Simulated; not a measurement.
SiC

The calculation's input:

```
crystal:
  lattice:
    - [1.5458832036, -2.6775482513, 0.0]
    - [0.0, 0.0, -5.0740211774]
    - [9.8936525035, 4.284077202, 0.0]
  atoms:
    - { symbol: Si, position: [0.1666666667, 0.9954364687, 0.8333333333] }
    - { symbol: Si, position: [-0.0333333333, 0.9954364687, 0.0833333333] }
    - { symbol: Si, position: [0.3666666667, 0.9954364687, 0.3333333333] }
    - { symbol: Si, position: [-0.2333333333, 0.9954364687, 0.5833333333] }
    - { symbol: Si, position: [-0.3666666667, 0.4954364687, 0.9166666667] }
    - { symbol: Si, position: [0.4333333333, 0.4954364687, 0.1666666667] }
    - { symbol: Si, position: [-0.1666666667, 0.4954364687, 0.4166666667] }
    - { symbol: Si, position: [0.2333333333, 0.4954364687, 0.6666666667] }
    - { symbol: C, position: [0.1666666667, 0.6195635313, 0.8333333333] }
    - { symbol: C, position: [-0.0333333333, 0.6195635313, 0.0833333333] }
    - { symbol: C, position: [0.3666666667, 0.6195635313, 0.3333333333] }
    - { symbol: C, position: [-0.2333333333, 0.6195635313, 0.5833333333] }
    - { symbol: C, position: [-0.3666666667, 0.1195635313, 0.9166666667] }
    - { symbol: C, position: [0.4333333333, 0.1195635313, 0.1666666667] }
    - { symbol: C, position: [-0.1666666667, 0.1195635313, 0.4166666667] }
    - { symbol: C, position: [0.2333333333, 0.1195635313, 0.6666666667] }
basis:
  ecutwfc: 420
kpoints:
  mp_grid: { grid: [9, 5, 3] }
hamiltonian:
  xc: pbe
scf:
  occupations: { method: gaussian, width: 0.05 }
output:
  forces: true
  stress: true
  eigenvalues: true
  write_density: true
  write_potential: true
  elf: true
  volumetric_format: npy
```

Launched as:

```sh
dft run input.yaml --threads 2 --pin off --max-ram 5120MiB --backend cpu --events-out ev --progress --plain --runs-dir out
```

Below, planes, directions and counts refer to the conventional cell (a = 3.09 Å, b = 5.07 Å, c = 10.78 Å, α = 90.00°, β = 96.59°, γ = 90.00°).

Space group P2₁; not relaxed (largest force 1.3 eV/Å).

All numbers below come from DFT PBE, scalar-relativistic, plane waves, PAW.

Question: Predict the valence pseudo-density and electron localisation function between the atoms.

Answer: Si–C (1.91 Å): ρ at the midpoint is about 0.86 e/Å³; the ELF peaks at about 0.95 between the atoms; localised, covalent bonding.

Question: Metal or insulator at this level of theory?

Answer: It is gapped, with a Kohn–Sham gap of 0.83 eV at the computed k-points, an upper bound to the gap of this method.

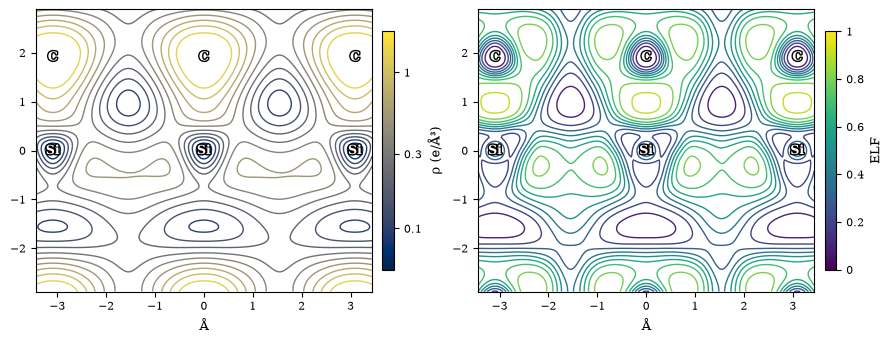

Computed valence pseudo-density and electron localisation function on the (001) plane of the conventional cell, in this order. Atoms just off the plane (Si, 0.9 Å away and C, 0.9 Å away) can leave unmarked features too.

Time and hardware: the PBE single point behind this (16 atoms in its input) took 12 s of wall time on 2 threads of Intel Xeon 6975P-C (Granite Rapids), with a peak memory of 0.6 GiB. The host was shared, and the program was a development build.
